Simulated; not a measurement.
**TaS₂: a line through an energy map**

How does the energy of TaS2 (P6_3/mmc, No. 194; 6 atoms in the cell) vary with volume per atom, at c/a of the conventional cell = 3.716?

Computed with an electronic-structure code (DFT PBEsol+D3(BJ), scalar-relativistic, plane waves, PAW, unless a step's input says otherwise).

72 further runs of the same task are left out: 72 set aside as unsound or not needed.

**1. Starting point**

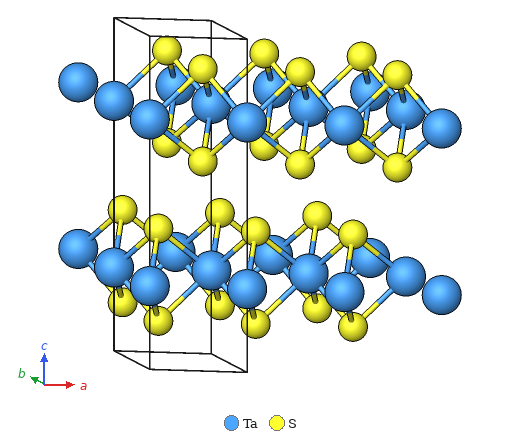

Start, viewed slightly off an axis; tantalum blue, sulfur yellow. 3×2×1 cells are drawn. Atoms on the faces are drawn again on the opposite ones.

Coordinates:

```xyz
6
Lattice="3.2571 0.0000 0.0000 -1.6286 2.8207 0.0000 0.0000 0.0000 11.2575" Properties=species:S:1:pos:R:3 pbc="T T T"
Ta    0.0000    0.0000    2.8144
Ta    0.0000    0.0000    8.4432
S     0.0000    1.8805    1.2534
S     1.6286    0.9402    6.8822
S     0.0000    1.8805    4.3754
S     1.6286    0.9402   10.0041
```

This cell was relaxed beforehand with the same method: volume 17.24 Å³/atom, gap on the mesh none (metal).

**2. The scan**

The energy is mapped over volume and the cell's shape.

- volume per atom: 11 values from 15.169 to 19.307 Å³
- c/a of the conventional cell: 11 values from 3.064 to 3.899

Nothing else is relaxed (fractional coordinates fixed). Energies count from the relaxed crystal. Points are written as (first, second).

**3. The run at (15.169 Å³, 3.716)**

The input, input.yaml:

```yaml
crystal:
  lattice:
    - [3.0468392288, 0.0, 0.0]
    - [-1.5234196144, 2.6386401734, 0.0]
    - [0.0, 0.0, 11.3208358385]
  atoms:
    - { symbol: Ta, position: [0.0, 0.0, 0.25] }
    - { symbol: Ta, position: [0.0, 0.0, 0.75] }
    - { symbol: S, position: [0.3333333333, 0.6666666667, 0.1113394182] }
    - { symbol: S, position: [0.6666666667, 0.3333333333, 0.6113394182] }
    - { symbol: S, position: [0.3333333333, 0.6666666667, 0.3886605818] }
    - { symbol: S, position: [0.6666666667, 0.3333333333, 0.8886605818] }
basis:
  ecutwfc: 420
kpoints:
  mp_grid: { grid: [15, 15, 4] }
hamiltonian:
  xc: pbesol
  pseudopotentials: { kind: paw }
  dispersion: d3bj
scf:
  occupations: { method: gaussian, width: 0.15 }
output:
  forces: true
  stress: true
  eigenvalues: true
```

On the command line:

```
$ dft run input.yaml --threads 4 --pin off --max-ram 8192MiB --backend cpu --events-out ev --progress --plain --runs-dir out
```

Log (excerpt; [...] marks lines left out):

```text
Warning: RAYON_NUM_THREADS=4 ignored (pool sized by the plan → 4); use --threads N
[...]
Pseudopotentials: kind: paw
Pseudopotential: Ta, paw, valence charge 13, recommended cutoff 420 eV (normal), Ta.paw
Pseudopotential: S, paw, valence charge 6, recommended cutoff 420 eV (normal), S.paw
Functional definition: PBEsol
[...]
Crystal: 6 atoms, lattice volume = 91.014 Å³
Basis set: ecut = 420 eV, 1741 PW (Γ), exchange–correlation on 48×48×160 points (8 copies of the dense FFT grid, shifted against one another)
Bands: 31, of which v1, the nominal top of the filled ones, is band 25 counted from 1 (24 counted from 0)
Symmetry: 24 space group operations
Space group: P63/mmc (ITA 194), of the structure as read, at distance tolerance 4.5e-5 Å
k-points: 81 of 900
[...]
SCF iter   1: F=—  HF=-23160.664332 eV  |F-HF|=—  |Δ(HF+E_count)|=         —  Δρ=6.64e-3  dr2=3.64e-2  ethr=1.77e-3  ⟨swp⟩=5.6  Hψ=11524  notcnv=0
[...]
SCF iter   7: F=-23160.658253 eV  HF=-23160.658253 eV  |F-HF|=3.64e-11  |Δ(HF+E_count)|=   2.40e-8  Δρ=2.72e-6  dr2=1.06e-8  ethr=2.00e-10  ⟨swp⟩=10.1  Hψ=11584  notcnv=0
[...]
SCF converged after 7 iterations
Free energy (F): -23160.658253 eV
[...]
E sigma→0 (E₀):  -23160.636367 eV
Entropy (-TS):   -0.043773 eV (-7.295 meV/atom)
Fermi energy:    13.534277 eV
[...]
--- Forces (eV/Å), atoms counted from 1 ---
  atom   1  Ta     0.00000000    -0.00000000    -0.00000000
  atom   2  Ta     0.00000000     0.00000000     0.00000000
  atom   3  S      0.00000000    -0.00000000    -1.56229101
  atom   4  S      0.00000000     0.00000000    -1.56229101
  atom   5  S     -0.00000000    -0.00000000     1.56229101
  atom   6  S     -0.00000000     0.00000000     1.56229101
[...]
--- Stress (GPa, compression-positive) ---
       29.887454       0.000000      -0.000000
       -0.000000      29.887454       0.000000
       -0.000000       0.000000      15.992509
  P = ⅓ Tr σ = 25.2558 GPa (252.558 kbar)
--- Band table (eV; the first three rows and the last of 81) ---
[...]
```

Run time: 6.5 s. Hardware: 4 threads of Arm Neoverse N1, shared host; peak memory 0.5 GiB.

That is 178 meV/atom from the zero.

**4. The run at (15.583 Å³, 3.716)**

Changes to input.yaml since step 3:

```diff
@@ -2,5 +2,5 @@
   lattice:
-    - [3.0468392288, 0.0, 0.0]
-    - [-1.5234196144, 2.6386401734, 0.0]
-    - [0.0, 0.0, 11.3208358385]
+    - [3.0743094383, 0.0, 0.0]
+    - [-1.5371547192, 2.6624300727, 0.0]
+    - [0.0, 0.0, 11.422904149]
   atoms:
@@ -26 +26,5 @@
   eigenvalues: true
+  write_density: true
+  write_potential: true
+  elf: true
+  volumetric_format: npy
```

On the command line:

```
$ dft run input.yaml --threads 4 --pin off --max-ram 8192MiB --backend cpu --events-out ev --progress --plain --runs-dir out
```

Log (excerpt; [...] marks lines left out):

```text
[...]
SCF converged after 7 iterations
Free energy (F): -23160.998241 eV
[...]
E sigma→0 (E₀):  -23160.975670 eV
Entropy (-TS):   -0.045143 eV (-7.524 meV/atom)
Fermi energy:    13.045172 eV
[...]
--- Forces (eV/Å), atoms counted from 1 ---
  atom   1  Ta    -0.00000000    -0.00000000    -0.00000000
  atom   2  Ta     0.00000000     0.00000000     0.00000000
  atom   3  S     -0.00000000    -0.00000000    -1.01941858
  atom   4  S      0.00000000    -0.00000000    -1.01941858
  atom   5  S     -0.00000000     0.00000000     1.01941858
  atom   6  S      0.00000000     0.00000000     1.01941858
[...]
--- Stress (GPa, compression-positive) ---
       23.368761       0.000000      -0.000000
        0.000000      23.368761      -0.000000
       -0.000000      -0.000000       9.483166
  P = ⅓ Tr σ = 18.7402 GPa (187.402 kbar)
--- Band table (eV; the first three rows and the last of 81) ---
[...]
```

Wall time 8.8 s (4 threads of Arm Neoverse N1, shared host); peak memory 0.51 GiB.

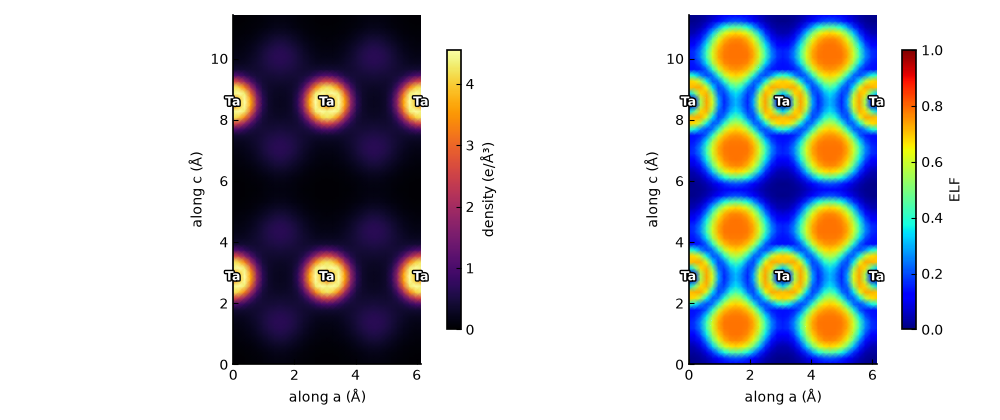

Density (left) and ELF (right) in a lattice plane of the grid's cell (edges 3.07 and 11.42 Å, at 0.000 of the third edge), which holds Ta. Only atoms in the plane are labelled. Both are smooth fields of the valence electrons: close to the nuclei they are not physical.

Outside the cores ELF peaks at 0.92 in the shell around S, 0.9 Å from S; 0.87 beside S, off the lines to its neighbours, 0.8 Å from S.

That is 121 meV/atom from the zero.

**5. Point (15.997 Å³, 3.716)**

Changes to input.yaml since step 4:

```diff
@@ -2,5 +2,5 @@
   lattice:
-    - [3.0743094383, 0.0, 0.0]
-    - [-1.5371547192, 2.6624300727, 0.0]
-    - [0.0, 0.0, 11.422904149]
+    - [3.1012973146, 0.0, 0.0]
+    - [-1.5506486573, 2.6858022591, 0.0]
+    - [0.0, 0.0, 11.5231803021]
   atoms:
@@ -26,5 +26 @@
   eigenvalues: true
-  write_density: true
-  write_potential: true
-  elf: true
-  volumetric_format: npy
```

On the command line:

```
$ dft run input.yaml --threads 4 --pin off --max-ram 8192MiB --backend cpu --events-out ev --progress --plain --runs-dir out
```

Log (excerpt; [...] marks lines left out):

```text
[...]
SCF converged after 7 iterations
Free energy (F): -23161.243334 eV
[...]
E sigma→0 (E₀):  -23161.220079 eV
Entropy (-TS):   -0.046509 eV (-7.752 meV/atom)
Fermi energy:    12.581580 eV
[...]
--- Forces (eV/Å), atoms counted from 1 ---
  atom   1  Ta    -0.00000000     0.00000000    -0.00000000
  atom   2  Ta     0.00000000    -0.00000000     0.00000000
  atom   3  S      0.00000000     0.00000000    -0.52437032
  atom   4  S     -0.00000000    -0.00000000    -0.52437032
  atom   5  S      0.00000000     0.00000000     0.52437032
  atom   6  S     -0.00000000    -0.00000000     0.52437032
[...]
--- Stress (GPa, compression-positive) ---
       17.613979      -0.000000       0.000000
        0.000000      17.613979      -0.000000
        0.000000      -0.000000       3.759696
  P = ⅓ Tr σ = 12.9959 GPa (129.959 kbar)
--- Band table (eV; the first three rows and the last of 81) ---
[...]
```

Wall time 6.9 s (4 threads of Arm Neoverse N1, shared host); peak memory 0.51 GiB.

Energy on the map's scale: 81 meV/atom.

**6. The run at (16.411 Å³, 3.716)**

Changes to input.yaml since step 5:

```diff
@@ -2,5 +2,5 @@
   lattice:
-    - [3.1012973146, 0.0, 0.0]
-    - [-1.5506486573, 2.6858022591, 0.0]
-    - [0.0, 0.0, 11.5231803021]
+    - [3.1278234884, 0.0, 0.0]
+    - [-1.5639117442, 2.7087745995, 0.0]
+    - [0.0, 0.0, 11.6217409534]
   atoms:
```

On the command line:

```
$ dft run input.yaml --threads 4 --pin off --max-ram 8192MiB --backend cpu --events-out ev --progress --plain --runs-dir out
```

Log (excerpt; [...] marks lines left out):

```text
Warning: RAYON_NUM_THREADS=4 ignored (pool sized by the plan → 4); use --threads N
[...]
Pseudopotentials: kind: paw
Pseudopotential: Ta, paw, valence charge 13, recommended cutoff 420 eV (normal), Ta.paw
Pseudopotential: S, paw, valence charge 6, recommended cutoff 420 eV (normal), S.paw
Functional definition: PBEsol
[...]
Crystal: 6 atoms, lattice volume = 98.466 Å³
Basis set: ecut = 420 eV, 1899 PW (Γ), exchange–correlation on 48×48×160 points (8 copies of the dense FFT grid, shifted against one another)
Bands: 31, of which v1, the nominal top of the filled ones, is band 25 counted from 1 (24 counted from 0)
Symmetry: 24 space group operations
Space group: P63/mmc (ITA 194), of the structure as read, at distance tolerance 4.6e-5 Å
k-points: 81 of 900
[...]
SCF iter   1: F=—  HF=-23161.407106 eV  |F-HF|=—  |Δ(HF+E_count)|=         —  Δρ=6.06e-3  dr2=3.33e-2  ethr=1.77e-3  ⟨swp⟩=5.4  Hψ=11301  notcnv=0
[...]
SCF iter   7: F=-23161.404696 eV  HF=-23161.404696 eV  |F-HF|=9.20e-9  |Δ(HF+E_count)|=   1.21e-7  Δρ=2.90e-6  dr2=1.69e-8  ethr=2.00e-10  ⟨swp⟩=9.7  Hψ=10765  notcnv=0
[...]
SCF converged after 7 iterations
Free energy (F): -23161.404696 eV
[...]
E sigma→0 (E₀):  -23161.380765 eV
Entropy (-TS):   -0.047864 eV (-7.977 meV/atom)
Fermi energy:    12.141949 eV
[...]
--- Forces (eV/Å), atoms counted from 1 ---
  atom   1  Ta     0.00000000    -0.00000000     0.00000000
  atom   2  Ta    -0.00000000     0.00000000     0.00000000
  atom   3  S      0.00000000    -0.00000000    -0.07226405
  atom   4  S      0.00000000     0.00000000    -0.07226405
  atom   5  S      0.00000000    -0.00000000     0.07226405
  atom   6  S     -0.00000000     0.00000000     0.07226405
[...]
--- Stress (GPa, compression-positive) ---
       12.532504       0.000000       0.000000
        0.000000      12.532504       0.000000
        0.000000       0.000000      -1.288813
  P = ⅓ Tr σ = 7.9254 GPa (79.254 kbar)
--- Band table (eV; the first three rows and the last of 81) ---
[...]
```

Run time: 6.1 s. Hardware: 4 threads of Arm Neoverse N1, shared host; peak memory 0.52 GiB.

Energy on the map's scale: 54 meV/atom.

**7. Point (16.824 Å³, 3.716)**

Changes to input.yaml since step 6:

```diff
@@ -2,5 +2,5 @@
   lattice:
-    - [3.1278234884, 0.0, 0.0]
-    - [-1.5639117442, 2.7087745995, 0.0]
-    - [0.0, 0.0, 11.6217409534]
+    - [3.1538447279, 0.0, 0.0]
+    - [-1.5769223639, 2.7313096539, 0.0]
+    - [0.0, 0.0, 11.7184254709]
   atoms:
```

On the command line:

```
$ dft run input.yaml --threads 4 --pin off --max-ram 8192MiB --backend cpu --events-out ev --progress --plain --runs-dir out
```

Log (excerpt; [...] marks lines left out):

```text
[...]
SCF converged after 7 iterations
Free energy (F): -23161.491990 eV
[...]
E sigma→0 (E₀):  -23161.467395 eV
Entropy (-TS):   -0.049189 eV (-8.198 meV/atom)
Fermi energy:    11.725630 eV
[...]
--- Forces (eV/Å), atoms counted from 1 ---
  atom   1  Ta    -0.00000000    -0.00000000     0.00000000
  atom   2  Ta     0.00000000     0.00000000     0.00000000
  atom   3  S      0.00000000    -0.00000000     0.33991090
  atom   4  S     -0.00000000     0.00000000     0.33991090
  atom   5  S      0.00000000    -0.00000000    -0.33991090
  atom   6  S     -0.00000000     0.00000000    -0.33991090
[...]
--- Stress (GPa, compression-positive) ---
        8.053121       0.000000       0.000000
        0.000000       8.053121       0.000000
        0.000000       0.000000      -5.741351
  P = ⅓ Tr σ = 3.4550 GPa (34.550 kbar)
--- Band table (eV; the first three rows and the last of 81) ---
[...]
```

Run time: 6.6 s. Hardware: 4 threads of Arm Neoverse N1, shared host; peak memory 0.52 GiB.

On the map this point reads 39 meV/atom.

**8. Grid point (17.238 Å³, 3.716)**

Changes to input.yaml since step 7:

```diff
@@ -2,5 +2,5 @@
   lattice:
-    - [3.1538447279, 0.0, 0.0]
-    - [-1.5769223639, 2.7313096539, 0.0]
-    - [0.0, 0.0, 11.7184254709]
+    - [3.1795041703, 0.0, 0.0]
+    - [-1.5897520851, 2.7535313829, 0.0]
+    - [0.0, 0.0, 11.813765695]
   atoms:
```

On the command line:

```
$ dft run input.yaml --threads 4 --pin off --max-ram 8192MiB --backend cpu --events-out ev --progress --plain --runs-dir out
```

Log (excerpt; [...] marks lines left out):

```text
Warning: RAYON_NUM_THREADS=4 ignored (pool sized by the plan → 4); use --threads N
[...]
Pseudopotentials: kind: paw
Pseudopotential: Ta, paw, valence charge 13, recommended cutoff 420 eV (normal), Ta.paw
Pseudopotential: S, paw, valence charge 6, recommended cutoff 420 eV (normal), S.paw
Functional definition: PBEsol
[...]
Crystal: 6 atoms, lattice volume = 103.428 Å³
Basis set: ecut = 420 eV, 2031 PW (Γ), exchange–correlation on 48×48×160 points (8 copies of the dense FFT grid, shifted against one another)
Bands: 31, of which v1, the nominal top of the filled ones, is band 25 counted from 1 (24 counted from 0)
Symmetry: 24 space group operations
Space group: P63/mmc (ITA 194), of the structure as read, at distance tolerance 4.7e-5 Å
k-points: 81 of 900
[...]
SCF iter   1: F=—  HF=-23161.515202 eV  |F-HF|=—  |Δ(HF+E_count)|=         —  Δρ=5.88e-3  dr2=3.47e-2  ethr=1.77e-3  ⟨swp⟩=5.3  Hψ=11190  notcnv=0
[...]
SCF iter   7: F=-23161.514197 eV  HF=-23161.514197 eV  |F-HF|=3.67e-9  |Δ(HF+E_count)|=   1.38e-7  Δρ=2.53e-6  dr2=1.07e-8  ethr=2.00e-10  ⟨swp⟩=9.2  Hψ=10657  notcnv=0
[...]
SCF converged after 7 iterations
Free energy (F): -23161.514197 eV
[...]
E sigma→0 (E₀):  -23161.488954 eV
Entropy (-TS):   -0.050485 eV (-8.414 meV/atom)
Fermi energy:    11.328888 eV
[...]
--- Forces (eV/Å), atoms counted from 1 ---
  atom   1  Ta    -0.00000000     0.00000000    -0.00000000
  atom   2  Ta     0.00000000    -0.00000000     0.00000000
  atom   3  S     -0.00000000     0.00000000     0.71735330
  atom   4  S      0.00000000    -0.00000000     0.71735330
  atom   5  S     -0.00000000     0.00000000    -0.71735330
  atom   6  S      0.00000000    -0.00000000    -0.71735330
[...]
--- Stress (GPa, compression-positive) ---
        4.081754       0.000000       0.000000
        0.000000       4.081754      -0.000000
        0.000000      -0.000000      -9.687843
  P = ⅓ Tr σ = -0.5081 GPa (-5.081 kbar)
--- Band table (eV; the first three rows and the last of 81) ---
[...]
```

Wall time 6.4 s (4 threads of Arm Neoverse N1, shared host); peak memory 0.52 GiB.

On the map this point reads 35 meV/atom.

**9. The run at (17.652 Å³, 3.716)**

Changes to input.yaml since step 8:

```diff
@@ -2,5 +2,5 @@
   lattice:
-    - [3.1795041703, 0.0, 0.0]
-    - [-1.5897520851, 2.7535313829, 0.0]
-    - [0.0, 0.0, 11.813765695]
+    - [3.2047576612, 0.0, 0.0]
+    - [-1.6023788306, 2.7754015476, 0.0]
+    - [0.0, 0.0, 11.9075975659]
   atoms:
```

On the command line:

```
$ dft run input.yaml --threads 4 --pin off --max-ram 8192MiB --backend cpu --events-out ev --progress --plain --runs-dir out
```

Log (excerpt; [...] marks lines left out):

```text
Warning: RAYON_NUM_THREADS=4 ignored (pool sized by the plan → 4); use --threads N
[...]
Pseudopotentials: kind: paw
Pseudopotential: Ta, paw, valence charge 13, recommended cutoff 420 eV (normal), Ta.paw
Pseudopotential: S, paw, valence charge 6, recommended cutoff 420 eV (normal), S.paw
Functional definition: PBEsol
[...]
Crystal: 6 atoms, lattice volume = 105.912 Å³
Basis set: ecut = 420 eV, 2115 PW (Γ), exchange–correlation on 48×48×160 points (8 copies of the dense FFT grid, shifted against one another)
Bands: 31, of which v1, the nominal top of the filled ones, is band 25 counted from 1 (24 counted from 0)
Symmetry: 24 space group operations
Space group: P63/mmc (ITA 194), of the structure as read, at distance tolerance 4.7e-5 Å
k-points: 81 of 900
[...]
SCF iter   1: F=—  HF=-23161.479342 eV  |F-HF|=—  |Δ(HF+E_count)|=         —  Δρ=5.85e-3  dr2=3.67e-2  ethr=1.77e-3  ⟨swp⟩=5.2  Hψ=11118  notcnv=0
[...]
SCF iter   7: F=-23161.478592 eV  HF=-23161.478592 eV  |F-HF|=5.17e-10  |Δ(HF+E_count)|=   1.31e-7  Δρ=2.23e-6  dr2=7.32e-9  ethr=2.00e-10  ⟨swp⟩=9.0  Hψ=10662  notcnv=0
[...]
SCF converged after 7 iterations
Free energy (F): -23161.478592 eV
[...]
E sigma→0 (E₀):  -23161.452716 eV
Entropy (-TS):   -0.051753 eV (-8.626 meV/atom)
Fermi energy:    10.950967 eV
[...]
--- Forces (eV/Å), atoms counted from 1 ---
  atom   1  Ta    -0.00000000     0.00000000     0.00000000
  atom   2  Ta     0.00000000     0.00000000     0.00000000
  atom   3  S      0.00000000    -0.00000000     1.06186170
  atom   4  S      0.00000000     0.00000000     1.06186170
  atom   5  S      0.00000000    -0.00000000    -1.06186170
  atom   6  S      0.00000000     0.00000000    -1.06186170
[...]
--- Stress (GPa, compression-positive) ---
        0.565618       0.000000       0.000000
       -0.000000       0.565618       0.000000
        0.000000       0.000000     -13.171399
  P = ⅓ Tr σ = -4.0134 GPa (-40.134 kbar)
--- Band table (eV; the first three rows and the last of 81) ---
[...]
```

It took 7.2 s on 4 threads of Arm Neoverse N1, shared host; peak memory 0.53 GiB.

That is 41 meV/atom from the zero.

**10. Point (18.065 Å³, 3.716)**

Changes to input.yaml since step 9:

```diff
@@ -2,5 +2,5 @@
   lattice:
-    - [3.2047576612, 0.0, 0.0]
-    - [-1.6023788306, 2.7754015476, 0.0]
-    - [0.0, 0.0, 11.9075975659]
+    - [3.2295589045, 0.0, 0.0]
+    - [-1.6147794523, 2.7968800543, 0.0]
+    - [0.0, 0.0, 11.9997490656]
   atoms:
```

On the command line:

```
$ dft run input.yaml --threads 4 --pin off --max-ram 8192MiB --backend cpu --events-out ev --progress --plain --runs-dir out
```

Log (excerpt; [...] marks lines left out):

```text
[...]
SCF converged after 7 iterations
Free energy (F): -23161.392114 eV
[...]
E sigma→0 (E₀):  -23161.365620 eV
Entropy (-TS):   -0.052988 eV (-8.831 meV/atom)
Fermi energy:    10.591112 eV
[...]
--- Forces (eV/Å), atoms counted from 1 ---
  atom   1  Ta     0.00000000     0.00000000     0.00000000
  atom   2  Ta     0.00000000    -0.00000000     0.00000000
  atom   3  S     -0.00000000    -0.00000000     1.37530583
  atom   4  S      0.00000000     0.00000000     1.37530583
  atom   5  S     -0.00000000    -0.00000000    -1.37530583
  atom   6  S      0.00000000     0.00000000    -1.37530583
[...]
--- Stress (GPa, compression-positive) ---
       -2.542550       0.000000       0.000000
        0.000000      -2.542550       0.000000
        0.000000       0.000000     -16.230814
  P = ⅓ Tr σ = -7.1053 GPa (-71.053 kbar)
--- Band table (eV; the first three rows and the last of 81) ---
[...]
```

It took 6.9 s on 4 threads of Arm Neoverse N1, shared host; peak memory 0.53 GiB.

On the map this point reads 56 meV/atom.

**11. Grid point (18.479 Å³, 3.716)**

Changes to input.yaml since step 10:

```diff
@@ -2,5 +2,5 @@
   lattice:
-    - [3.2295589045, 0.0, 0.0]
-    - [-1.6147794523, 2.7968800543, 0.0]
-    - [0.0, 0.0, 11.9997490656]
+    - [3.2540436676, 0.0, 0.0]
+    - [-1.6270218338, 2.8180844812, 0.0]
+    - [0.0, 0.0, 12.0907246513]
   atoms:
```

On the command line:

```
$ dft run input.yaml --threads 4 --pin off --max-ram 8192MiB --backend cpu --events-out ev --progress --plain --runs-dir out
```

Log (excerpt; [...] marks lines left out):

```text
[...]
SCF converged after 7 iterations
Free energy (F): -23161.260288 eV
[...]
E sigma→0 (E₀):  -23161.233193 eV
Entropy (-TS):   -0.054190 eV (-9.032 meV/atom)
Fermi energy:    10.246142 eV
[...]
--- Forces (eV/Å), atoms counted from 1 ---
  atom   1  Ta    -0.00000000    -0.00000000     0.00000000
  atom   2  Ta     0.00000000     0.00000000     0.00000000
  atom   3  S      0.00000000    -0.00000000     1.66172174
  atom   4  S      0.00000000     0.00000000     1.66172174
  atom   5  S      0.00000000    -0.00000000    -1.66172174
  atom   6  S      0.00000000     0.00000000    -1.66172174
[...]
--- Stress (GPa, compression-positive) ---
       -5.304445      -0.000000       0.000000
       -0.000000      -5.304445       0.000000
        0.000000       0.000000     -18.922913
  P = ⅓ Tr σ = -9.8439 GPa (-98.439 kbar)
--- Band table (eV; the first three rows and the last of 81) ---
[...]
```

Wall time 7.5 s (4 threads of Arm Neoverse N1, shared host); peak memory 0.53 GiB.

That is 78 meV/atom from the zero.

[end of part 1 of 2]
